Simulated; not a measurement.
## K$_{2}$Sn$_{2}$O$_{3}$: geometry relaxation (part 1 of 3)

The run: geometry relaxation of K$_{2}$Sn$_{2}$O$_{3}$ (I2₁3, 14 atoms in the cell). Method and program: DFT PBE, scalar-relativistic, plane waves, PAW, no spin polarisation.

The structure derives from a Materials Project entry. It belongs to a series of runs on one base structure; here: structure listed in a database for this formula (I2_13, No. 199).

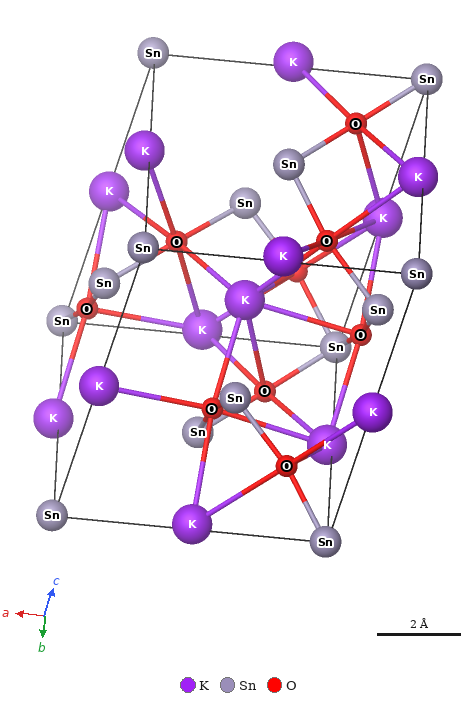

**Figure 1.** The starting structure (ball-and-stick view of the cell of the calculation, seen at an oblique angle). An atom can appear more than once, as a periodic image.

Results in brief

| quantity | value |
| --- | --- |
| outcome | converged |
| space group (tolerance 0.01 Å) | I2₁3 (199) |
| electrons treated | 128 |
| free energy | −33657.9208 eV |
| Fermi energy | 7.159 eV |
| gap on the k-point mesh | 1.33 eV |
| pressure | 0.03 GPa |
| final volume | 308.14 Å³ |
| largest force (length of the vector) at the end | 0.004 eV/Å |
| final cell | a = 7.370 Å, b = 7.370 Å, c = 7.370 Å, α = 109.47°, β = 109.47°, γ = 109.47° |
| hardware | 1 thread of Arm Neoverse V2, 24 GiB of memory available, shared host |
| wall time | 7.9 min |
| peak memory | 0.67 GiB |

The input
```yaml
crystal:
  lattice:
    - [-4.1784378716, 4.1784378716, 4.1784378716]
    - [4.1784378716, -4.1784378716, 4.1784378716]
    - [4.1784378716, 4.1784378716, -4.1784378716]
  atoms:
    - { symbol: K, position: [0.0193162, 0.5, 0.0] }
    - { symbol: K, position: [0.5, 0.0, 0.0193162] }
    - { symbol: K, position: [0.0, 0.0193162, 0.5] }
    - { symbol: K, position: [0.4806838, 0.4806838, 0.4806838] }
    - { symbol: Sn, position: [0.00852063, 0.00852063, 0.00852063] }
    - { symbol: Sn, position: [0.0, 0.49147937, 0.5] }
    - { symbol: Sn, position: [0.5, 0.0, 0.49147937] }
    - { symbol: Sn, position: [0.49147937, 0.5, 0.0] }
    - { symbol: O, position: [0.98202852, 0.25, 0.23202852] }
    - { symbol: O, position: [0.51797148, 0.75, 0.26797148] }
    - { symbol: O, position: [0.26797148, 0.51797148, 0.75] }
    - { symbol: O, position: [0.25, 0.23202852, 0.98202852] }
    - { symbol: O, position: [0.75, 0.26797148, 0.51797148] }
    - { symbol: O, position: [0.23202852, 0.98202852, 0.25] }
basis:
  ecutwfc: 420
kpoints:
  mp_grid: { grid: [6, 6, 6] }
hamiltonian:
  xc: pbe
scf:
  occupations: { method: gaussian, width: 0.02 }
output:
  forces: true
  stress: true
  eigenvalues: true
  write_density: true
  write_potential: true
  elf: true
  volumetric_format: npy
relax:
  adjacent_minimum: "off"
  f_tol: 0.01
  max_steps: 80
  cell: { stress_tol: 0.05 }
```

Launched with:
```bash
dft run input.yaml --threads 1 --pin off --max-ram 2560MiB --backend cpu --events-out ev --progress --plain --runs-dir out
```

What the program printed
```
Engine: dft, aarch64-unknown-linux-gnu
Pseudopotentials: kind: paw
Pseudopotential: K, paw, valence charge 9, recommended cutoff 420 eV (normal), K.paw
Pseudopotential: Sn, paw, valence charge 14, recommended cutoff 420 eV (normal), Sn.paw
Pseudopotential: O, paw, valence charge 6, recommended cutoff 420 eV (normal), O.paw
Functional definition: PBE
  parameter kappa = 0.804
  parameter beta = 0.06672455060314922
  exchange = pbe_x(kappa = kappa, mu = beta*pi^2/3)
  correlation = pbe_c(beta = beta)
Crystal: 14 atoms, lattice volume = 291.811 Å³
Basis set: ecut = 420 eV, 5721 PW (Γ), exchange–correlation on 100×100×100 points (8 copies of the dense FFT grid, shifted against one another)
Bands: 78, of which v1, the nominal top of the filled ones, is band 64 counted from 1 (63 counted from 0)
Symmetry: 12 space group operations
Space group: I213 (ITA 199), of the structure as read, at distance tolerance 6.6e-5 Å
k-points: 18 of 216 (time reversal used)
Non-local potential: K, projectors of the file, l = 0: 3, l = 1: 2, l = 2: 2
Non-local potential: Sn, projectors of the file, l = 0: 2, l = 1: 2, l = 2: 2, l = 3: 2
Non-local potential: O, projectors of the file, l = 0: 2, l = 1: 2, l = 2: 1
PAW form: soft (Blöchl's): semilocal exchange-correlation on the pseudo side does not see the compensation charge
PAW one-centre angular grid: K, 110 points (default); XC on 64 Gauss nodes
PAW one-centre angular grid: Sn, 590 points (default); XC on 64 Gauss nodes
PAW one-centre angular grid: O, 110 points (default); XC on 64 Gauss nodes
Initial density: superposition of atomic densities (neutral atoms: chi_scale 0, normalization atom), corrected by the library's trained network
Initial wavefunctions: pseudopotential atomic-orbital guess
Functional: x = pbe(κ = 0.804, μ = 0.2195149727645171), c = pbe(β = 0.06672455060314922)
SCF iter   1: F=—  HF=-33657.804246 eV  |F-HF|=—  |Δ(HF+E_count)|=         —  Δρ=1.20e-3  dr2=6.21e-3  ethr=1.77e-3  ⟨swp⟩=7.3  Hψ=6101  notcnv=0  defer=20
preconditioner: auto → Resta (q_TF=auto, 2.378 Å⁻¹)  ε∞=3.0  [insulator: Δε(μ)=1.251 eV  Ē_g=17.052 eV  σ=0.020 eV  W_gap=1.00  n_scr=78 (ndim 8)  ℏωp=23.8 eV  f_vac=0.040  D(μ)=0.00/eV (n_scr^D=0)  ε∞_Penn≈3.0]
SCF iter   2: F=—  HF=-33657.806377 eV  |F-HF|=—  |Δ(HF+E_count)|=   2.13e-3  Δρ=7.32e-4  dr2=1.50e-3  ethr=4.85e-6  ⟨swp⟩=2.9  Hψ=2911  notcnv=0  defer=165
SCF iter   3: F=—  HF=-33657.806783 eV  |F-HF|=—  |Δ(HF+E_count)|=   4.06e-4  Δρ=3.68e-4  dr2=4.55e-4  ethr=1.17e-6  ⟨swp⟩=2.1  Hψ=1931  notcnv=0  defer=165
SCF iter   4: F=—  HF=-33657.806973 eV  |F-HF|=—  |Δ(HF+E_count)|=   1.90e-4  Δρ=7.45e-5  dr2=2.64e-5  ethr=3.55e-7  ⟨swp⟩=2.0  Hψ=1609  notcnv=0  defer=165
SCF iter   5: F=—  HF=-33657.806712 eV  |F-HF|=—  |Δ(HF+E_count)|=   2.60e-4  Δρ=3.13e-5  dr2=3.05e-6  ethr=2.06e-8  ⟨swp⟩=2.0  Hψ=2319  notcnv=0  defer=165
SCF iter   6: F=—  HF=-33657.806716 eV  |F-HF|=—  |Δ(HF+E_count)|=   3.46e-6  Δρ=9.15e-6  dr2=2.81e-7  ethr=2.38e-9  ⟨swp⟩=2.0  Hψ=1849  notcnv=0  defer=165
SCF iter   7: F=-33657.806716 eV  HF=-33657.806716 eV  |F-HF|=2.05e-8  |Δ(HF+E_count)|=   4.69e-7  Δρ=2.19e-6  dr2=1.49e-8  ethr=7.81e-11  ⟨swp⟩=17.1  Hψ=11496  notcnv=0
SCF 1 converged in 7 iterations: F = -33657.806716 eV  dr2 = 1.49e-8
  greatest PAW one-centre occupation: 0.992 electrons in one spin orbital (limit 2), on the Sn atom at site 7 (counted from 0), in its partial waves of l = 2
relax step   1: F+E_penalty+E_count = -33657.80671612 eV  Δ(F+E_penalty+E_count) = +0.000e0 eV  max|allowed force component| = 2.048e-1 eV/Å  Δτ_max = 0.0000 Å  P = +2.474 GPa  Ω = 291.811 Å³  (7 SCF iters, dr2 threshold 1.00e-7 eV, accepted)
Crystal: 14 atoms, lattice volume = 313.224 Å³
Basis set: ecut = 420 eV, 6099 PW (Γ), exchange–correlation on 100×100×100 points (8 copies of the dense FFT grid, shifted against one another)
Initial density: handed on by an earlier stage of this run
Initial wavefunctions: those handed on with the density
iter 1 solved again at ethr=5.39e-5 eV; its pass at ethr=3.10e-3 eV (dr2=6.90e-2 eV) is discarded
SCF iter   1: F=—  HF=-33657.878141 eV  |F-HF|=—  |Δ(HF+E_count)|=         —  Δρ=4.45e-3  dr2=7.24e-2  ethr=5.39e-5  ⟨swp⟩=3.4  Hψ=7369  notcnv=0
preconditioner: auto → Resta (q_TF=auto, 2.350 Å⁻¹)  ε∞=2.8  [insulator: Δε(μ)=1.407 eV  Ē_g=16.947 eV  σ=0.020 eV  W_gap=1.00  n_scr=78 (ndim 8)  ℏωp=23.0 eV  f_vac=0.081  D(μ)=0.00/eV (n_scr^D=0)  ε∞_Penn≈2.8]
SCF iter   2: F=—  HF=-33657.858101 eV  |F-HF|=—  |Δ(HF+E_count)|=   2.00e-2  Δρ=1.95e-3  dr2=1.40e-2  ethr=5.39e-5  ⟨swp⟩=3.9  Hψ=3350  notcnv=0
SCF iter   3: F=—  HF=-33657.854886 eV  |F-HF|=—  |Δ(HF+E_count)|=   3.22e-3  Δρ=4.46e-4  dr2=9.49e-4  ethr=1.10e-5  ⟨swp⟩=3.8  Hψ=2959  notcnv=0
SCF iter   4: F=—  HF=-33657.854681 eV  |F-HF|=—  |Δ(HF+E_count)|=   2.06e-4  Δρ=1.63e-4  dr2=1.05e-4  ethr=7.42e-7  ⟨swp⟩=2.1  Hψ=1876  notcnv=0
SCF iter   5: F=—  HF=-33657.854729 eV  |F-HF|=—  |Δ(HF+E_count)|=   4.80e-5  Δρ=2.04e-4  dr2=1.10e-4  ethr=8.18e-8  ⟨swp⟩=2.0  Hψ=2124  notcnv=0
SCF iter   6: F=—  HF=-33657.854709 eV  |F-HF|=—  |Δ(HF+E_count)|=   2.01e-5  Δρ=2.69e-5  dr2=3.23e-6  ethr=8.18e-8  ⟨swp⟩=2.0  Hψ=2086  notcnv=0
SCF iter   7: F=-33657.854711 eV  HF=-33657.854711 eV  |F-HF|=9.42e-8  |Δ(HF+E_count)|=   2.70e-6  Δρ=4.51e-6  dr2=8.15e-8  ethr=1.09e-9  ⟨swp⟩=14.1  Hψ=11673  notcnv=0
SCF 2 converged in 7 iterations: F = -33657.854711 eV  dr2 = 8.15e-8
  greatest PAW one-centre occupation: 0.992 electrons in one spin orbital (limit 2), on the Sn atom at site 6 (counted from 0), in its partial waves of l = 2
relax step   2: F+E_penalty+E_count = -33657.85471133 eV  Δ(F+E_penalty+E_count) = -4.800e-2 eV  max|allowed force component| = 1.026e-1 eV/Å  Δτ_max = 0.0549 Å  P = -0.135 GPa  Ω = 313.224 Å³  energy of the carried Pulay correction = -3.879e-2 eV  (7 SCF iters, dr2 threshold 1.40e-6 eV, accepted)
Crystal: 14 atoms, lattice volume = 307.734 Å³
Basis set: ecut = 420 eV, 6051 PW (Γ), exchange–correlation on 100×100×100 points (8 copies of the dense FFT grid, shifted against one another)
iter 1 solved again at ethr=2.00e-5 eV; its pass at ethr=3.10e-3 eV (dr2=2.56e-2 eV) is discarded
SCF iter   1: F=—  HF=-33657.886823 eV  |F-HF|=—  |Δ(HF+E_count)|=         —  Δρ=2.66e-3  dr2=2.51e-2  ethr=2.00e-5  ⟨swp⟩=4.0  Hψ=6280  notcnv=0
preconditioner: auto → Resta (q_TF=auto, 2.357 Å⁻¹)  ε∞=2.9  [insulator: Δε(μ)=1.333 eV  Ē_g=16.870 eV  σ=0.020 eV  W_gap=1.00  n_scr=78 (ndim 8)  ℏωp=23.2 eV  f_vac=0.057  D(μ)=0.00/eV (n_scr^D=0)  ε∞_Penn≈2.9]
SCF iter   2: F=—  HF=-33657.880136 eV  |F-HF|=—  |Δ(HF+E_count)|=   6.69e-3  Δρ=1.12e-3  dr2=3.66e-3  ethr=1.96e-5  ⟨swp⟩=3.8  Hψ=2441  notcnv=0
SCF iter   3: F=—  HF=-33657.879313 eV  |F-HF|=—  |Δ(HF+E_count)|=   8.23e-4  Δρ=6.50e-4  dr2=1.22e-3  ethr=2.86e-6  ⟨swp⟩=2.6  Hψ=2266  notcnv=0
SCF iter   4: F=—  HF=-33657.879065 eV  |F-HF|=—  |Δ(HF+E_count)|=   2.48e-4  Δρ=1.68e-4  dr2=1.16e-4  ethr=9.56e-7  ⟨swp⟩=2.0  Hψ=1747  notcnv=0
SCF iter   5: F=—  HF=-33657.878725 eV  |F-HF|=—  |Δ(HF+E_count)|=   3.40e-4  Δρ=3.83e-5  dr2=7.13e-6  ethr=9.05e-8  ⟨swp⟩=2.0  Hψ=1800  notcnv=0
SCF iter   6: F=-33657.878728 eV  HF=-33657.878728 eV  |F-HF|=2.93e-7  |Δ(HF+E_count)|=   3.14e-6  Δρ=1.14e-5  dr2=5.07e-7  ethr=5.14e-10  ⟨swp⟩=13.8  Hψ=12659  notcnv=0
SCF 3 converged in 6 iterations: F = -33657.878728 eV  dr2 = 5.07e-7
relax step   3: F+E_penalty+E_count = -33657.87872841 eV  Δ(F+E_penalty+E_count) = -2.402e-2 eV  max|allowed force component| = 5.679e-2 eV/Å  Δτ_max = 0.0272 Å  P = -0.068 GPa  Ω = 307.734 Å³  energy of the carried Pulay correction = -2.911e-2 eV  (6 SCF iters, dr2 threshold 6.58e-7 eV, accepted)
Crystal: 14 atoms, lattice volume = 306.581 Å³
Basis set: ecut = 420 eV, 5979 PW (Γ), exchange–correlation on 100×100×100 points (8 copies of the dense FFT grid, shifted against one another)
iter 1 solved again at ethr=2.84e-6 eV; its pass at ethr=3.10e-3 eV (dr2=3.64e-3 eV) is discarded
SCF iter   1: F=—  HF=-33657.885351 eV  |F-HF|=—  |Δ(HF+E_count)|=         —  Δρ=1.06e-3  dr2=3.86e-3  ethr=2.84e-6  ⟨swp⟩=3.4  Hψ=5225  notcnv=0
preconditioner: auto → Resta (q_TF=auto, 2.359 Å⁻¹)  ε∞=2.9  [insulator: Δε(μ)=1.331 eV  Ē_g=16.916 eV  σ=0.020 eV  W_gap=1.00  n_scr=78 (ndim 8)  ℏωp=23.2 eV  f_vac=0.059  D(μ)=0.00/eV (n_scr^D=0)  ε∞_Penn≈2.9]
SCF iter   2: F=—  HF=-33657.884212 eV  |F-HF|=—  |Δ(HF+E_count)|=   1.14e-3  Δρ=4.48e-4  dr2=5.60e-4  ethr=2.84e-6  ⟨swp⟩=2.0  Hψ=1620  notcnv=0
SCF iter   3: F=—  HF=-33657.884083 eV  |F-HF|=—  |Δ(HF+E_count)|=   1.29e-4  Δρ=1.24e-4  dr2=3.72e-5  ethr=4.37e-7  ⟨swp⟩=2.0  Hψ=2016  notcnv=0
SCF iter   4: F=—  HF=-33657.883796 eV  |F-HF|=—  |Δ(HF+E_count)|=   2.87e-4  Δρ=9.27e-5  dr2=2.27e-5  ethr=2.91e-8  ⟨swp⟩=2.0  Hψ=2124  notcnv=0
SCF iter   5: F=—  HF=-33657.883792 eV  |F-HF|=—  |Δ(HF+E_count)|=   3.82e-6  Δρ=1.61e-5  dr2=7.48e-7  ethr=1.78e-8  ⟨swp⟩=2.0  Hψ=2086  notcnv=0
SCF iter   6: F=-33657.883792 eV  HF=-33657.883792 eV  |F-HF|=5.18e-8  |Δ(HF+E_count)|=   3.56e-7  Δρ=4.66e-6  dr2=5.67e-8  ethr=1.57e-10  ⟨swp⟩=13.5  Hψ=10662  notcnv=0
SCF 4 converged in 6 iterations: F = -33657.883792 eV  dr2 = 5.67e-8
relax step   4: F+E_penalty+E_count = -33657.88379227 eV  Δ(F+E_penalty+E_count) = -5.064e-3 eV  max|allowed force component| = 3.517e-2 eV/Å  Δτ_max = 0.0133 Å  P = +0.046 GPa  Ω = 306.581 Å³  energy of the carried Pulay correction = -2.705e-2 eV  (6 SCF iters, dr2 threshold 2.02e-7 eV, accepted)
Crystal: 14 atoms, lattice volume = 306.283 Å³
iter 1 solved again at ethr=1.25e-6 eV; its pass at ethr=3.10e-3 eV (dr2=1.60e-3 eV) is discarded
SCF iter   1: F=—  HF=-33657.886404 eV  |F-HF|=—  |Δ(HF+E_count)|=         —  Δρ=1.21e-3  dr2=1.64e-3  ethr=1.25e-6  ⟨swp⟩=3.6  Hψ=5157  notcnv=0
preconditioner: auto → Resta (q_TF=auto, 2.359 Å⁻¹)  ε∞=2.9  [insulator: Δε(μ)=1.313 eV  Ē_g=16.911 eV  σ=0.020 eV  W_gap=1.00  n_scr=78 (ndim 8)  ℏωp=23.2 eV  f_vac=0.057  D(μ)=0.00/eV (n_scr^D=0)  ε∞_Penn≈2.9]
SCF iter   2: F=—  HF=-33657.886169 eV  |F-HF|=—  |Δ(HF+E_count)|=   2.35e-4  Δρ=5.52e-4  dr2=3.60e-4  ethr=1.25e-6  ⟨swp⟩=2.0  Hψ=1758  notcnv=0
SCF iter   3: F=—  HF=-33657.886167 eV  |F-HF|=—  |Δ(HF+E_count)|=   1.51e-6  Δρ=2.42e-4  dr2=1.02e-4  ethr=2.81e-7  ⟨swp⟩=2.1  Hψ=2117  notcnv=0
SCF iter   4: F=—  HF=-33657.886167 eV  |F-HF|=—  |Δ(HF+E_count)|=   2.52e-8  Δρ=4.25e-5  dr2=5.55e-6  ethr=7.97e-8  ⟨swp⟩=2.0  Hψ=2066  notcnv=0
SCF iter   5: F=—  HF=-33657.885891 eV  |F-HF|=—  |Δ(HF+E_count)|=   2.77e-4  Δρ=7.34e-6  dr2=1.22e-7  ethr=4.34e-9  ⟨swp⟩=2.0  Hψ=2124  notcnv=0
SCF iter   6: F=-33657.885891 eV  HF=-33657.885891 eV  |F-HF|=3.35e-9  |Δ(HF+E_count)|=   1.86e-7  Δρ=1.40e-6  dr2=4.39e-9  ethr=6.04e-11  ⟨swp⟩=12.4  Hψ=9930  notcnv=0
SCF 5 converged in 6 iterations: F = -33657.885891 eV  dr2 = 4.39e-9
  greatest PAW one-centre occupation: 0.992 electrons in one spin orbital (limit 2), on the Sn atom at site 5 (counted from 0), in its partial waves of l = 2
relax step   5: F+E_penalty+E_count = -33657.88589076 eV  Δ(F+E_penalty+E_count) = -2.098e-3 eV  max|allowed force component| = 2.131e-3 eV/Å  Δτ_max = 0.0146 Å  P = +0.005 GPa  Ω = 306.283 Å³  energy of the carried Pulay correction = -2.652e-2 eV  (6 SCF iters, dr2 threshold 7.73e-8 eV, accepted)
Initial wavefunctions: pseudopotential atomic-orbital guess (no wavefunctions were taken with the density)
iter 1 solved again at ethr=1.19e-7 eV; its pass at ethr=3.10e-3 eV (dr2=1.52e-4 eV) is discarded
```
